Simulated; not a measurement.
**Ti: single-point calculation**

System: Ti (1 atom in the cell).
Method: DFT PBEsol, scalar-relativistic, plane waves, PAW, no spin polarisation.

The structure derives from an entry of the Crystallography Open Database. It belongs to a series of runs on one base structure; here: strain -0.025 along x and y, -0.050 along z, atoms carried along. Figures and captions count atoms from 1; the log counts them from 0 in places.

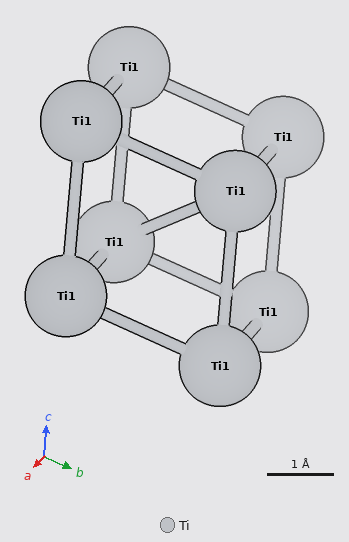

**Figure 1.** The structure (ball-and-stick view of the cell of the calculation, seen slightly off an axis; atoms are numbered from 1 in the order of the input). An atom can appear more than once, as a periodic image. Near neighbours in the periodic cell (some may lie outside the picture): Ti has 8 Ti at 2.69 Å.

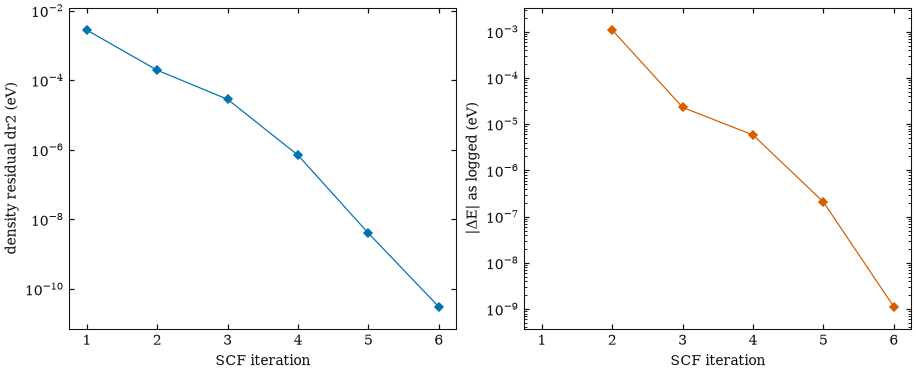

**Figure 2.** Convergence of the self-consistent field: density residual dr2 and size of the energy change against the SCF iteration. The residual falls at every step.

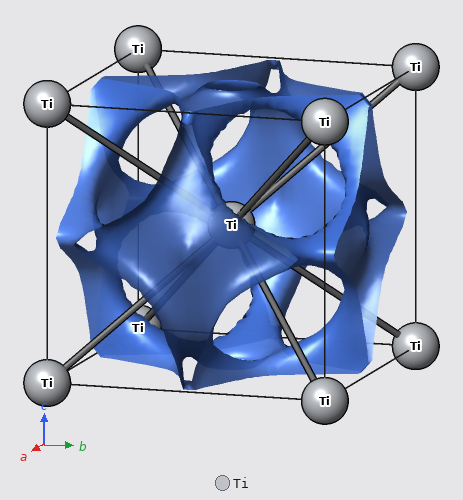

**Figure 3.** Isosurface of the electron localisation function at 0.45 (blue), seen slightly off an axis. Core shells and regions of very low density are left out. Sticks mark near contacts. The outline is the cell set on symmetry axes. Profiles from the grid: Ti–Ti (2.69 Å): the ELF is about 0.15 at the midpoint; no shared electron pair. The fields are those of the smooth PAW valence density.

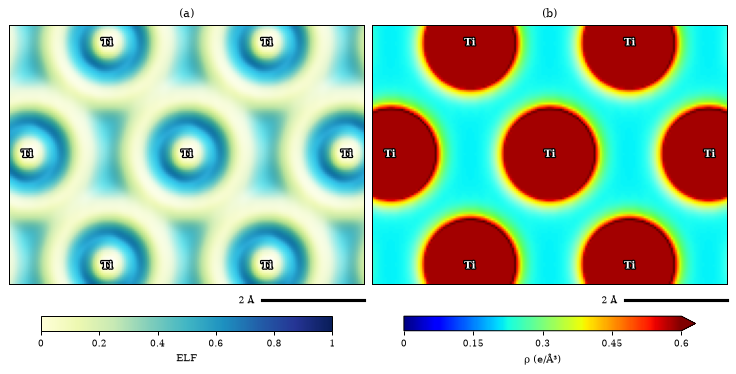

**Figure 4.** (a) electron localisation function; (b) valence electron density on the (011) plane of the conventional cell. Atoms in the plane: Ti. Ti–Ti (2.69 Å): the density is about 0.23 e/Å³ at the midpoint; the ELF is about 0.15 at the midpoint (no shared electron pair). Away from the nuclei the density in this plane falls to 0.21 e/Å³ at its lowest. The strong features right at Ti lie inside the PAW spheres (semicore, d or f shells) and say nothing about bonding.

The input and output of the run follow.

Input
```yaml
crystal:
  lattice:
    - [-1.5649881614, 1.5649881614, 1.5248602598]
    - [1.5649881614, -1.5649881614, 1.5248602598]
    - [1.5649881614, 1.5649881614, -1.5248602598]
  atoms:
    - { symbol: Ti, position: [0.0, 0.0, 0.0] }
basis:
  ecutwfc: 420
kpoints:
  mp_grid: { grid: [26, 26, 26] }
hamiltonian:
  xc: pbesol
scf:
  occupations: { method: gaussian, width: 0.15 }
output:
  forces: true
  stress: true
  eigenvalues: true
  write_density: true
  write_potential: true
  elf: true
  volumetric_format: npy
```

Command:
```bash
dft run input.yaml --threads 2 --pin off --max-ram 5120MiB --backend cpu --events-out ev --progress --plain --runs-dir out
```

Output
```
Engine: dft, x86_64-unknown-linux-gnu
Pseudopotentials: kind: paw
Pseudopotential: Ti, paw, valence charge 12, recommended cutoff 420 eV (normal), Ti.paw
Functional definition: PBEsol
  exchange = pbesol_x
  correlation = pbesol_c
Crystal: 1 atoms, lattice volume = 14.939 Å³
Basis set: ecut = 420 eV, 321 PW (Γ), exchange–correlation on 36×36×36 points (8 copies of the dense FFT grid, shifted against one another)
Bands: 10, of which v1, the nominal top of the filled ones, is band 6 counted from 1 (5 counted from 0)
Symmetry: 16 space group operations
Space group: I4/mmm (ITA 139), of the structure as read, at distance tolerance 2.5e-5 Å
k-points: 1330 of 17576
Non-local potential: Ti, projectors of the file, l = 0: 3, l = 1: 2, l = 2: 3, l = 3: 1
PAW form: soft (Blöchl's): semilocal exchange-correlation on the pseudo side does not see the compensation charge
PAW frozen core: Ti, regenerated for the run's functional, and the local potential with it (the file was generated under x = pbe(κ = 0.804, μ = 0.2195149727645171), c = pbe(β = 0.06672455060314922))
PAW one-centre angular grid: Ti, 590 points (default); XC on 64 Gauss nodes
Initial density: superposition of atomic densities (neutral atoms: chi_scale 0, normalization atom), corrected by the library's trained network
Initial wavefunctions: pseudopotential atomic-orbital guess
Functional: x = pbesol(κ = 0.804, μ = 0.12345679012345678), c = pbesol(β = 0.046)
SCF iter   1: F=—  HF=-2473.742568 eV  |F-HF|=—  |Δ(HF+E_count)|=         —  Δρ=5.54e-3  dr2=2.74e-3  ethr=1.77e-3  ⟨swp⟩=4.4  Hψ=68560  notcnv=0
preconditioner: auto → none  [metal: Δε(μ)=0.002 eV  Ē_g=4.836 eV  σ=0.150 eV  W_gap=0.01  n_scr=0 (ndim 8)  ℏωp=19.2 eV  f_vac=0.000  D(μ)=1.83/eV (n_scr^D=18)]
SCF iter   2: F=—  HF=-2473.741488 eV  |F-HF|=—  |Δ(HF+E_count)|=   1.08e-3  Δρ=1.41e-3  dr2=1.93e-4  ethr=2.28e-5  ⟨swp⟩=2.1  Hψ=32031  notcnv=0
SCF iter   3: F=—  HF=-2473.741465 eV  |F-HF|=—  |Δ(HF+E_count)|=   2.30e-5  Δρ=7.62e-4  dr2=2.81e-5  ethr=1.61e-6  ⟨swp⟩=2.4  Hψ=18806  notcnv=0
SCF iter   4: F=—  HF=-2473.741471 eV  |F-HF|=—  |Δ(HF+E_count)|=   5.82e-6  Δρ=1.17e-4  dr2=6.94e-7  ethr=2.34e-7  ⟨swp⟩=1.0  Hψ=13238  notcnv=0
iter 5 did not close the SCF: its close was put off for the readings that it lacked (scf_convergence_deferred on its scf_iter line)
SCF iter   5: F=-2473.741471 eV  HF=-2473.741471 eV  |F-HF|=9.75e-10  |Δ(HF+E_count)|=   2.06e-7  Δρ=8.76e-6  dr2=3.99e-9  ethr=5.79e-9  ⟨swp⟩=1.0  Hψ=13238  notcnv=0
SCF iter   6: F=-2473.741471 eV  HF=-2473.741471 eV  |F-HF|=3.64e-12  |Δ(HF+E_count)|=   1.12e-9  Δρ=6.67e-7  dr2=3.08e-11  ethr=3.33e-11  ⟨swp⟩=4.1  Hψ=55645  notcnv=0
SCF 1 converged in 6 iterations: F = -2473.741471 eV  dr2 = 3.08e-11
  greatest PAW one-centre occupation: 0.999 electrons in one spin orbital (limit 2), on the Ti atom at site 0 (counted from 0), in its partial waves of l = 0
SCF converged after 6 iterations
Free energy (F): -2473.741471 eV
Harris-Foulkes:  -2473.741471 eV  (|F-HF|=3.64e-12)
Internal energy: -2473.720890 eV  (E = F + TS)
E sigma→0 (E₀):  -2473.731181 eV
Entropy (-TS):   -0.020581 eV (-20.581 meV/atom)
Fermi energy:    15.494126 eV
--- Per-component energies (eV) ---
  E_band       = -124.832505
  E_kinetic    = 276.763760
  E_local      = -730.519317  (includes V_loc(G=0)·N_el)
  E_nonlocal   = 10.232150
  E_hartree    = 306.949890
  E_xc         = -97.953525
  E_vxc        = -123.186425  (∫ρ·V_xc dr)
  E_paw        = -1023.406633  (= ΣΔE_a)
  E_vpaw       = -172.022415  (= ΣTr[D̂ρ^β])
  E_aug_tail   = 0.000118  (compensation charges beyond the density's cutoff)
  E_ewald      = -1215.926718
  E_core_change = 0.139384  (= ΣΔE_core)
  E_smearing   = -0.020581  (= −TS)
  E_closure    = 0.000000  (closes the sum)
  Σ components = -2473.741471   (vs F -2473.741471, Δ=0.00e0)
--- Forces (eV/Å), atoms counted from 1 ---
  atom   1  Ti     0.00000000     0.00000000     0.00000000
  max |Σ_I F_I| component: 4.93e-32 eV/Å
--- Stress (GPa, compression-positive) ---
       13.776681       0.000000       0.000000
        0.000000      13.776681      -0.000000
        0.000000       0.000000      13.325068
  P = ⅓ Tr σ = 13.6261 GPa (136.261 kbar)
--- Band table (eV; the first three rows and the last of 1330) ---
  k-point 0: bands = ["-40.4789", "-16.2212", "-16.2212", "-16.2203", "9.3121", "16.4581", "16.6877", "16.6877", "18.5998", "18.8744"]
  k-point 1: bands = ["-40.4755", "-16.2383", "-16.2251", "-16.2212", "9.3700", "16.4531", "16.6602", "16.7325", "18.5625", "18.8733"]
  k-point 2: bands = ["-40.4653", "-16.2883", "-16.2392", "-16.2210", "9.5411", "16.4330", "16.5803", "16.8655", "18.4636", "18.8708"]
  k-point 1329: bands = ["-40.0665", "-16.9787", "-16.9787", "-16.9222", "12.7711", "12.8576", "20.2214", "20.2214", "20.2813", "24.9046"]
```

Results in brief

```json
{"quantity": "outcome", "value": "converged"}
{"quantity": "space group (tolerance 0.01 Å)", "value": "I4/mmm (139)"}
{"quantity": "electrons treated", "value": "12"}
{"quantity": "free energy", "value": "−2473.7415 eV"}
{"quantity": "Fermi energy", "value": "15.494 eV"}
{"quantity": "gap on the k-point mesh", "value": "none (metallic)"}
{"quantity": "pressure", "value": "13.63 GPa"}
{"quantity": "largest force (length of the vector)", "value": "under 0.001 eV/Å"}
{"quantity": "hardware", "value": "2 threads of Oxide Virtual Turin-like (Zen 5), 32 GiB of memory available, shared host"}
{"quantity": "wall time", "value": "5.5 s (CPU time 10 s)"}
{"quantity": "peak memory", "value": "0.56 GiB"}
```

Notes

The cell is under a pressure of 13.6 GPa at this level, so it is not at its volume of zero pressure.
